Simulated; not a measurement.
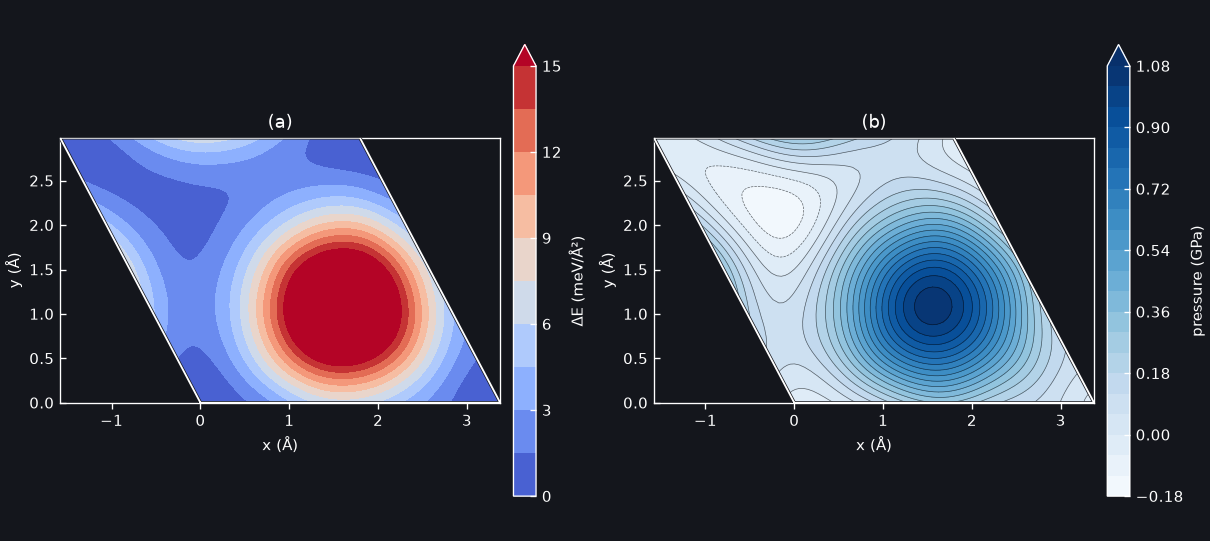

Sn (I4/mmm, No. 139; 4 atoms in the cell). 
- Gamma surface: rigid slide across a plane, one fault a cell; the plane is (0 1 1) of the conventional cell.
- Places are given modulo a cell vector. The map is drawn in real space over the plane of the slide.
- Nothing is relaxed (rigid halves, spacing across the cut fixed).
- The grid has 6 × 6 points; 21 points were computed and 15 follow by symmetry.
- Energies: meV/Å², counted from the lowest grid point.
- Method: DFT PBE, scalar-relativistic, plane waves, PAW. Settings: cutoff 420 eV, k-mesh 15×15×4 in the order of the run's cell vectors, gaussian smearing 0.15 eV, no spin polarisation.

Panel (a) is the energy and panel (b) the computed pressure on the same grid.

In the figure: filled contours, the outline of one cell of the plane, one colour for all values above the top of the scale. Between grid points the surface is interpolated.

Question: How does the pressure vary over the map, and what is it at the lowest grid point?

Answer: It runs from −0.11 GPa at (2/6, 4/6) of the cell vectors to 1.03 GPa at (4/6, 2/6) of the cell vectors. At the lowest grid point, (0/6, 0/6) of the cell vectors, it is −0.02 GPa.

Time and hardware: the run behind this (4 atoms in its input) needed 24 min (wall time) on 2 threads of Arm Neoverse N1. The command was `dft run input.yaml --threads 2 --pin off --max-ram 4096MiB --backend cpu --events-out ev --progress --plain --runs-dir out`. The host was shared, and the program was a development build.
